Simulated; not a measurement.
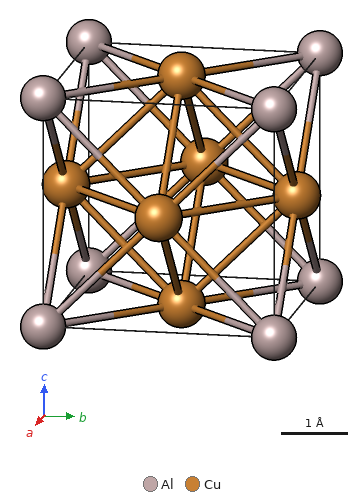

Normal modes of crystalline AlCu3, space group Pm-3m (No. 221), at the zone centre. Style: ball-and-stick. Shown: the cell of the calculation, slightly off an axis.

Theory: DFT LDA, scalar-relativistic, plane waves, PAW. (plane-wave cutoff 420 eV; k-point mesh 12 × 12 × 12; occupations fermi dirac; smearing width 0.15 eV; no spin polarisation)

The frequencies depend somewhat on the k-mesh and the smearing.

Give the spectrum at this point.

Answer. The calculation's cell holds 4 atoms, so there are 9 optical modes, in 3 levels. The optical modes span T₂u + 2T₁u. No level is unstable.

```csv
level,symmetry,frequency (cm⁻¹),activity
1,T₂u,168,silent
2,T₁u,203,infrared-active
3,T₁u,311,infrared-active
```

In this calculation the crystal has no gap, so free carriers would screen its infrared response.

The displacement patterns (one member of each degenerate set):

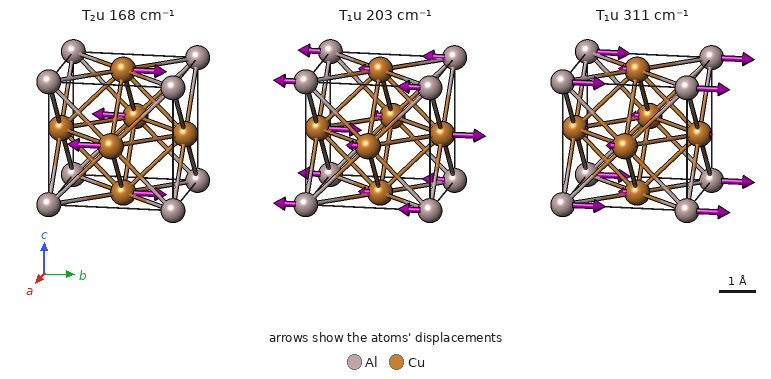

Cost: the LDA phonon run behind this took 69 min of wall time on 2 threads of Arm Neoverse V1, with a peak memory of 4.5 GiB. Launch command: `dft run input.yaml --threads 2 --pin off --max-ram 6144MiB --backend cpu --events-out ev --progress --plain --runs-dir out`. The host was shared, so the time is rough. The program was a development build.
